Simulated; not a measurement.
# A series of single points on HfB

System: HfB (Immm, 2 atoms in the cell).
Method: DFT PBE, scalar-relativistic, plane waves, PAW, no spin polarisation.

The 6 runs differ only in the geometry, by a strain of the cell at fixed fractional positions. Against run 4, the strain is εyz = η. The structure derives from an entry of the Crystallography Open Database.

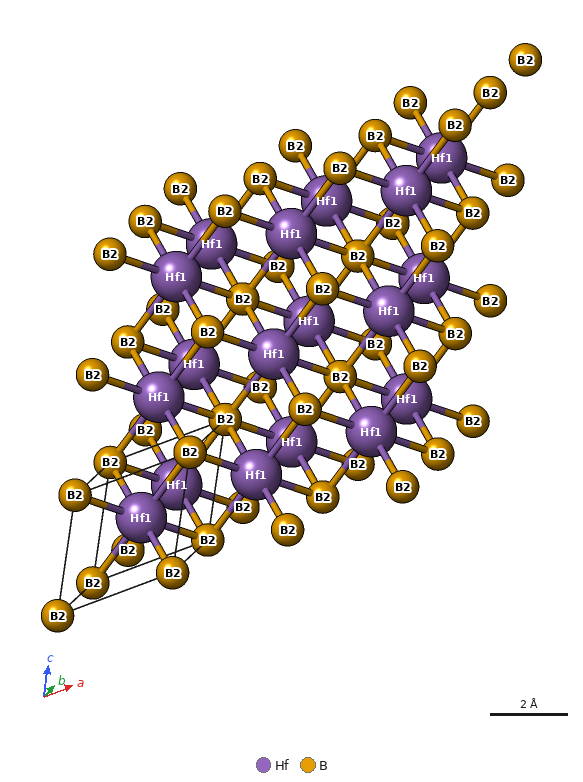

Figure 1. The structure of run 4 (ball-and-stick view of the reduced cell, repeated 3 × 2 × 3, seen slightly off an axis; atoms are numbered from 1 in the order of the input). An atom can appear more than once, as a periodic image.

**Input of run 4**
```yaml
crystal:
  lattice:
    - [0.0, 2.3186625, 2.3186625]
    - [2.31, 0.0086625, 2.31]
    - [2.31, 2.31, 0.0086625]
  atoms:
    - { symbol: Hf, position: [0.5, 0.5, 0.5] }
    - { symbol: B, position: [0.0, 0.0, 0.0] }
basis:
  ecutwfc: 420
kpoints:
  mp_grid: { grid: [18, 18, 18] }
hamiltonian:
  xc: pbe
scf:
  occupations: { method: gaussian, width: 0.15 }
output:
  forces: true
  stress: true
  eigenvalues: true
```

Command:
```bash
dft run input.yaml --threads 1 --pin off --max-ram 2560MiB --backend cpu --events-out ev --progress --plain --runs-dir out
```

Lattice vectors (Å) and fractional positions of run 4:
```
   0.000000    2.318662    2.318662
   2.310000    0.008663    2.310000
   2.310000    2.310000    0.008663
Hf  0.500000  0.500000  0.500000
B   0.000000  0.000000  0.000000
```

Run 2 differs from it as follows:
```diff
-    - [0.0, 2.3186625, 2.3186625]
-    - [2.31, 0.0086625, 2.31]
-    - [2.31, 2.31, 0.0086625]
+    - [0.0, 2.29845, 2.29845]
+    - [2.31, -0.01155, 2.31]
+    - [2.31, 2.31, -0.01155]
```

**Results, with one run withheld**

```tsv
run	strain parameter η (%)	free energy per atom, from the lowest run given (meV)	pressure (GPa)
1	−1.3750	1.14	29.83
2	−0.8750	?	?
3	−0.1250	0.00	29.80
4	0.0000	0.09	29.81
5	0.2500	0.40	29.81
6	0.5000	0.85	29.82
```

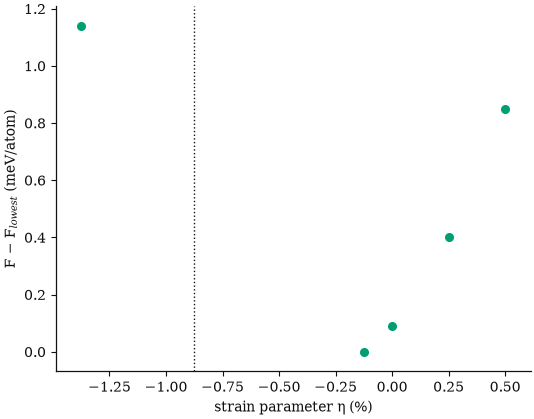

Figure 2. Free energy per atom of the runs given; the dotted line marks run 2.

Fit the runs given and predict run 2.

A cubic polynomial in the coordinate, fitted to the 5 runs given, misses them by under 0.01 meV per atom. With x = η + 0.1500, it reads F = −0.016866 + 0.55674 x + 1.2065 x² − 0.015404 x³ (meV per atom). At run 2 it gives 0.22 meV per atom, and the run itself gives 0.23. The fit has its minimum at η = −0.3797 %.

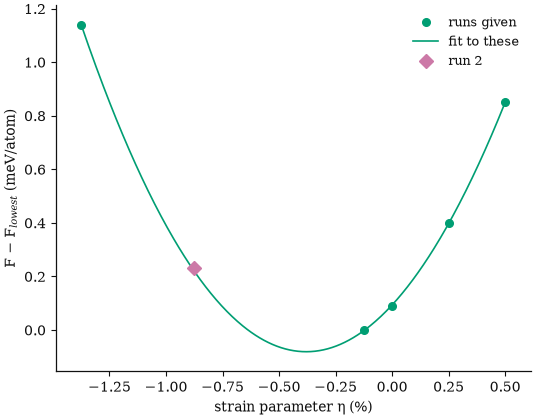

Figure 3. The fit and the withheld run.

**Output, shortened to warnings, some set-up lines, iterations and results (run 2)**
```
Basis set: ecut = 420 eV, 531 PW (Γ), exchange–correlation on 48×48×48 points (8 copies of the dense FFT grid, shifted against one another)
Symmetry: 8 space group operations
k-points: 865 of 5832
Initial density: superposition of atomic densities (neutral atoms: chi_scale 0, normalization atom), corrected by the library's trained network
[...]
SCF iter   1: F=—  HF=-15877.815115 eV  |F-HF|=—  |Δ(HF+E_count)|=         —  Δρ=2.75e-3  dr2=1.20e-3  ethr=1.77e-3  ⟨swp⟩=4.8  Hψ=67823  notcnv=0
SCF iter   2: F=—  HF=-15877.814934 eV  |F-HF|=—  |Δ(HF+E_count)|=   1.81e-4  Δρ=1.75e-3  dr2=5.34e-4  ethr=4.13e-6  ⟨swp⟩=2.1  Hψ=30176  notcnv=0  defer=1
SCF iter   3: F=—  HF=-15877.814975 eV  |F-HF|=—  |Δ(HF+E_count)|=   4.12e-5  Δρ=5.38e-4  dr2=4.86e-5  ethr=1.84e-6  ⟨swp⟩=2.0  Hψ=27588  notcnv=0  defer=1
SCF iter   4: F=—  HF=-15877.814889 eV  |F-HF|=—  |Δ(HF+E_count)|=   8.65e-5  Δρ=2.20e-4  dr2=7.69e-6  ethr=1.68e-7  ⟨swp⟩=2.2  Hψ=29222  notcnv=0  defer=1
SCF iter   5: F=—  HF=-15877.814894 eV  |F-HF|=—  |Δ(HF+E_count)|=   4.80e-6  Δρ=5.19e-5  dr2=2.40e-7  ethr=2.65e-8  ⟨swp⟩=2.6  Hψ=27551  notcnv=0  defer=1
SCF iter   6: F=—  HF=-15877.814892 eV  |F-HF|=—  |Δ(HF+E_count)|=   1.41e-6  Δρ=1.78e-5  dr2=2.21e-8  ethr=3.45e-10  ⟨swp⟩=7.4  Hψ=89336  notcnv=0
SCF iter   7: F=-15877.814892 eV  HF=-15877.814892 eV  |F-HF|=7.11e-10  |Δ(HF+E_count)|=   1.36e-7  Δρ=2.38e-6  dr2=4.82e-10  ethr=7.61e-11  ⟨swp⟩=5.4  Hψ=63707  notcnv=0
SCF 1 converged in 7 iterations: F = -15877.814892 eV  dr2 = 4.82e-10
SCF converged after 7 iterations
Free energy (F): -15877.814892 eV
Harris-Foulkes:  -15877.814892 eV  (|F-HF|=7.11e-10)
Internal energy: -15877.803414 eV  (E = F + TS)
E sigma→0 (E₀):  -15877.809153 eV
Entropy (-TS):   -0.011478 eV (-5.739 meV/atom)
Fermi energy:    19.676500 eV
--- Per-component energies (eV) ---
  E_band       = 120.971984
  E_kinetic    = 478.972631
  E_local      = -5013.026882  (includes V_loc(G=0)·N_el)
  E_nonlocal   = -1229.746567
  E_hartree    = 2389.044656
  E_xc         = -335.093893
  E_vxc        = -308.233764  (∫ρ·V_xc dr)
  E_paw        = -7008.646877  (= ΣΔE_a)
  E_vpaw       = 1414.917694  (= ΣTr[D̂ρ^β])
  E_aug_tail   = -0.000005  (compensation charges beyond the density's cutoff)
  E_ewald      = -5159.306478
  E_smearing   = -0.011478  (= −TS)
  E_closure    = -0.000000  (closes the sum)
  Σ components = -15877.814892   (vs F -15877.814892, Δ=0.00e0)
--- Forces (eV/Å), atoms counted from 1 ---
  atom   1  Hf     0.00000000     0.00000000    -0.00000000
  atom   2  B      0.00000000    -0.00000000    -0.00000000
  max |Σ_I F_I| component: 1.51e-28 eV/Å
--- Stress (GPa, compression-positive) ---
       29.811743       0.000000       0.000000
        0.000000      29.807841       0.636894
        0.000000       0.636894      29.807841
  P = ⅓ Tr σ = 29.8091 GPa (298.091 kbar)
```

Notes: Spin–orbit coupling is left out, which matters for Hf.

Timing: 6 timed runs behind this (PBE single point; inputs of 2 atoms) needed 23 to 25 s of wall time each (median 25 s), on one thread of Arm Neoverse V1. The hosts were shared, and the program was a development build.
